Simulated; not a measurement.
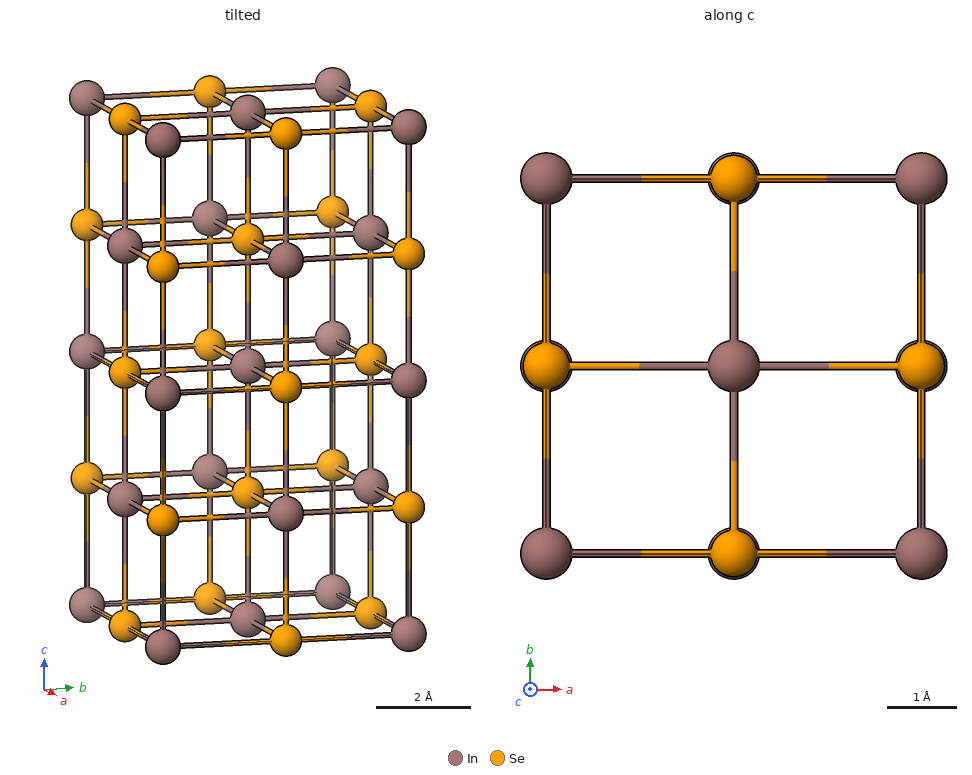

Crystal structure, ball-and-stick style, seen slightly off an axis and along the c axis. Shown are 1×1×2 repeats of the conventional unit cell, one of them outlined in solid lines.

InSe, space group Fm-3m (No. 225), a = 5.50 Å, b = 5.50 Å, c = 5.50 Å, α = 90.00°, β = 90.00°, γ = 90.00°.

The numbers come from DFT PBE, scalar-relativistic, plane waves, PAW, using a 420 eV plane-wave basis, k-points about 0.14 Å⁻¹ apart, Gaussian smearing of 0.1 eV, no spin polarisation.

Classify it as metallic or gapped, with the value.

Answer. A metal: bands cross the Fermi level.

State the hydrostatic pressure.

Answer. The computed pressure is 18.5 GPa (compressed: it would expand).

The structure comes from a structure as deposited in the Crystallography Open Database, with elements exchanged, so it need not be a known form of the compound. The cell was then strained or its atoms displaced on purpose. It was run through an electronic-structure code as a DFT input.

At this level of theory the cell isn't at rest (compressed, at 19 GPa), so its distances can differ from those at equilibrium, the more so the softer the solid.

Cost: the PBE single point behind this (2 atoms in its input) took 6.2 s of wall time on one thread (processor not recorded). The program was a development build.
